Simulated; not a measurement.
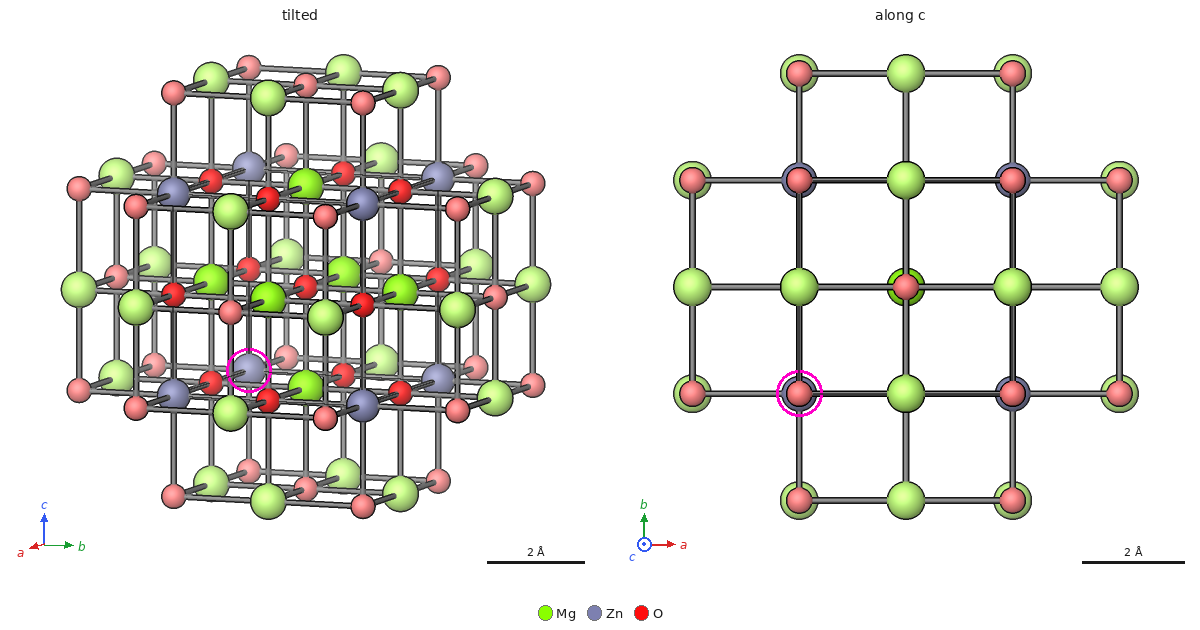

The image is a ball-and-stick drawing of a crystal, viewed slightly off an axis and along the c axis. The lines enclose the conventional unit cell; boundary atoms appear with their images. Neighbours across the faces are drawn wherever a bond reaches them, in fainter colours.

Cell parameters: a = 4.223 Å, b = 4.223 Å, c = 4.223 Å, α = 90.00°, β = 90.00°, γ = 90.00°.

Question: Which compound is drawn?

Answer: Mg$_{3}$ZnO$_{4}$. The cell holds 3 Mg, 1 Zn, 4 O, counting shared atoms by their share.

Question: Identify the circled atom and its coordination.

Answer: It is the only zinc atom in the cell, bonded to six O in an octahedral arrangement at about 2.1 Å.

Question: What is the Hermann-Mauguin symbol of the space group?

Answer: Pm-3m (No. 221), with Mg on 3c, Zn on 1a, O on 3d and O on 1b.

Question: How many neighbours does Mg have, and of what kind?

Answer: Six O in an octahedral arrangement at about 2.1 Å.

Question: What is the topology of the bonding, in broad terms?

Answer: The bonds build a three-dimensional framework.

The cell started as a structure listed in the Materials Project. Earlier steps of the study may have refined or changed the cell and positions. An electronic-structure calculation with the program was run on it.

The run behind this (8 atoms in its input) took 2.1 min on 4 threads of Intel Xeon at 2.5 GHz (Skylake/Cascade Lake), with a peak memory of 1.3 GiB. Command: `dft run input.yaml --threads 4 --pin off --max-ram 6451MiB --backend cpu --events-out ev --progress --plain --runs-dir out`. The host was shared, and the program was a development build.
